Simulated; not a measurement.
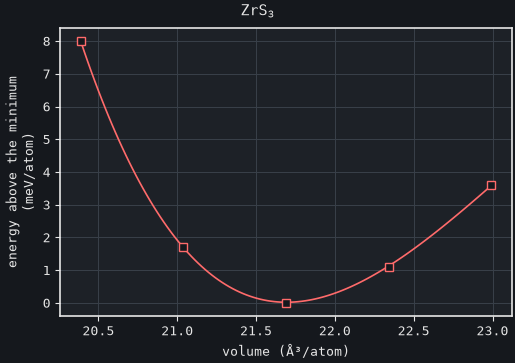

The plot gives the computed energy above the minimum against volume for ZrS₃, space group P2_1/m (No. 11).

Structure:
```
Zr S
1.0
     5.18506    0.00000   -0.00199
     0.00000    3.64972    0.00000
    -1.19323    0.00000    9.16983
Zr S
2 6
Direct
  0.28476 0.75000 0.65078
  0.71524 0.25000 0.34922
  0.87430 0.75000 0.17768
  0.12570 0.25000 0.82232
  0.23777 0.25000 0.44723
  0.76223 0.75000 0.55277
  0.52418 0.25000 0.82169
  0.47582 0.75000 0.17831
```

How it was computed, with an electronic-structure code: third-order Birch-Murnaghan fit to density functional energies at scaled volumes of the given relaxed cell, shape and atoms relaxed at each volume (as far as symmetry leaves them free); energies count from the fitted minimum; plane waves with PAW datasets, Γ-centred k mesh. Level: r2SCAN, no spin polarisation.

wave cutoff 500 eV; k mesh 6×8×4; occupations Gaussian; smearing width 0.02 eV.

From this curve and the settings, what does the calculation give for the pressure and gap on the k mesh at the same points?

The pressure falls from 2.26 GPa at volume 20.389 Å³/atom to −0.66 GPa at 22.992 Å³/atom, and changes sign near 21.69 Å³/atom. The gap on the k mesh stays open and runs from 1.440 eV at volume 20.389 Å³/atom to 1.500 eV at 22.992 Å³/atom, with its largest value, 1.502 eV, at 21.690 Å³/atom.

```csv
volume (Å³/atom),pressure (GPa),gap on the k mesh (eV)
20.389,2.26,1.440
21.039,0.91,1.476
21.690,0.00,1.502
22.341,-0.50,1.501
22.992,-0.66,1.500
```

Caveats: pressure derivative unusual.

Wall time of the runs with 8 atoms in the input, where recorded: r2SCAN fixed-volume relaxation (3 runs), 2.2 to 2.4 min each; r2SCAN cell relaxation, 2.5 min. They ran on 2 threads of Arm Neoverse V2. Launch command: `dft run input.yaml --threads 2 --pin off --max-ram 5120MiB --backend cpu --events-out ev --progress --plain --runs-dir out`. Each time covers all that its run computed. The hosts were shared, so the times are rough. The program was a development build.
